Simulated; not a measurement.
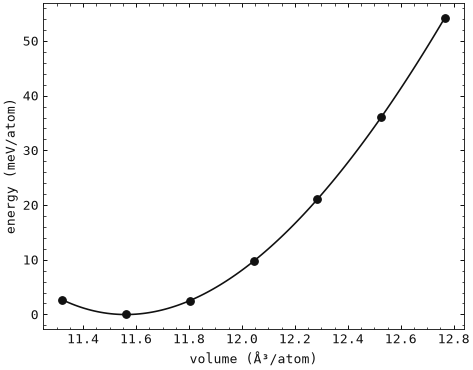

Plotted: energy against volume.

How it was computed, with an electronic-structure code: all-electron LAPW DFT, no spin polarisation; energies at scaled volumes of the given cell, shape and fractions fixed, counted from the fit's minimum, third-order Birch-Murnaghan fit. Level: LDA.

**For which of these solids was it computed?**
A. Bi, Im-3m (No. 229)
B. AlCu₃, Fm-3m (No. 225)
C. Mo, Im-3m (No. 229)

B, AlCu₃: energy from 0.00 meV/atom to 54.22 meV/atom, V0 11.56 Å³/atom, B0 167 GPa. The others give: Mo, energy from 1 meV/atom to 160 meV/atom, V0 15.06 Å³/atom, B0 296 GPa; Bi, energy from 0.08 meV/atom to 72.40 meV/atom, V0 29.36 Å³/atom, B0 65.1 GPa.

For Bi, limits of the calculation: the fit and the printed pressures may not fully agree, or the minimum may lie near the end of the range; spin-orbit coupling left out, heavy elements.

Time and hardware: 3 timed runs behind this (LDA equation of state) took 18 to 73 s of wall time each, on 1 to 2 threads of AMD EPYC 7R13 (Zen 3) or Arm Neoverse V2. The hosts were shared with other jobs. The program was a development build.
